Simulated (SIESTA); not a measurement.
System: WC, space group P-6m2 (No. 187).

Starting cell:
```
W C
1.0
     2.90650    0.00000    0.00000
    -1.45325    2.51710    0.00000
     0.00000    0.00000    2.83660
W C
1 1
Direct
  0.00000 0.00000 0.00000
  0.66667 0.33333 0.50000
```

How it was computed, with SIESTA 5.4.2: DFT in numerical atomic orbitals with pseudopotentials, no spin polarisation; energies at scaled volumes of the given cell, shape and fractions fixed, counted from the fit's minimum, third-order Birch-Murnaghan fit. Level: PBE.

```
         setting                                                                     value
          k mesh                                                                   10×10×9
     occupations                                                               Fermi–Dirac
  smearing width                                                                   0.05 eV
      potentials  PseudoDojo 0.4 standard, converted to PSML, two zetas on semicore shells
program settings                                             basis DZP, mesh cutoff 800 Ry
```

What does the calculation give for the energy and pressure against volume? The volume takes the values 9.75, 9.96, 10.17, 10.38, 10.58, 10.79, 11.00 Å³/atom.

A third-order Birch–Murnaghan fit gives V0 = 10.68 Å³/atom, B0 = 380 GPa and B′ = 4.3. The energy is 111 meV/atom at volume 9.75 Å³/atom and 11 meV/atom at 11.00 Å³/atom; the lowest computed point is at volume 10.58 Å³/atom (1 meV/atom), in a single well. The pressure falls from 41.72 GPa at volume 9.75 Å³/atom to −10.61 GPa at 11.00 Å³/atom, and changes sign near 10.68 Å³/atom.

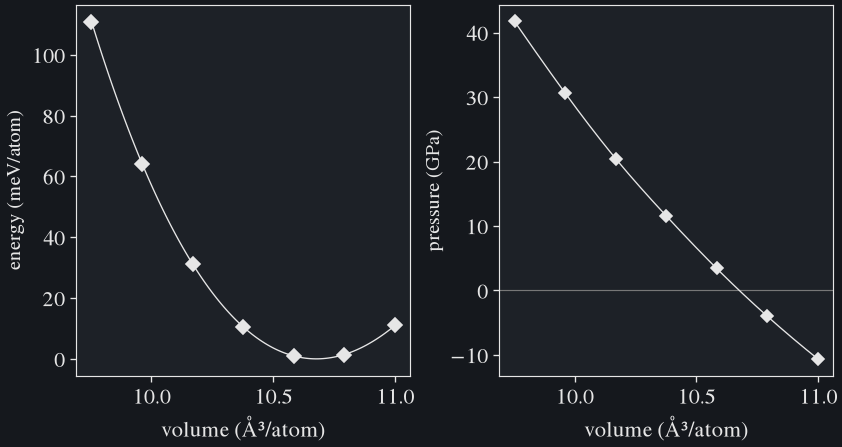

Caveats: mulliken charges mean little with such far-reaching orbitals; short basis over semicore shells; the atomic fractions, and in a volume scan the shape, are frozen while scaling, which makes layered, chain and framework solids too stiff.

Time and hardware: the PBE equation of state behind this (2 atoms in its input) took 8.4 min of wall time on one thread of Arm Neoverse V1. The host was shared, so the time is rough.
